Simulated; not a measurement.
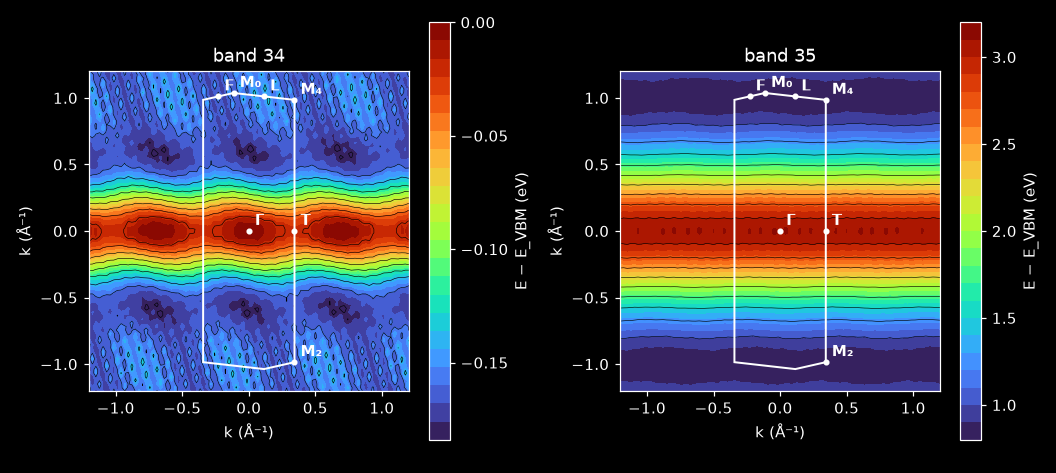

Two bands of Lu₂CCl₂ in space group R-3m over the plane through Γ, T and L: the highest mostly filled and the lowest mostly empty one.

Method: DFT LDA, scalar-relativistic, plane waves, PAW; levels and slopes on a dense k mesh at the converged density. No spin polarisation. k mesh for the levels: 18×18×18. The geometry was not relaxed (residual pressure −5 GPa, largest force 0.3 eV/Å). The cell comes from a database of computed structures, not from a measurement.

Q: Give both levels and their distance at the named points.

A:
```
point  lower band (eV)  upper band (eV)  distance (eV)
    Γ             0.00             3.13           3.13
    T            −0.02             3.11           3.13
    L            −0.13             0.81           0.94
    F            −0.14             0.83           0.97
```

Q: Where are the band edges of the whole zone?

A: The valence band has one maximum at Γ, two bands meeting there, with masses of 0.35 and 2.23 mₑ along x, 0.35 and 2.23 mₑ along y and 8.80 mₑ along z; the conduction band has three equivalent minima at L, principal masses 0.17, 0.94 and 8.00 mₑ. The gap is indirect, 0.81 eV at this level of theory (semilocal functionals give gaps that are too small, and can reorder valleys that lie close).

Spin-orbit coupling, left out here, can change the gap, its kind, the place of the band edges and the masses, since the compound holds Lu. The mesh is coarse (steps of 0.11 Å⁻¹).

Timing: the run behind this (5 atoms in its input) took 2.8 min on 2 threads of Arm Neoverse N1, with a peak memory of 1.2 GiB. Command: `dft run input.yaml --threads 2 --pin off --max-ram 5120MiB --backend cpu --events-out ev --progress --plain --runs-dir out`. The host was shared, and the program was a development build.
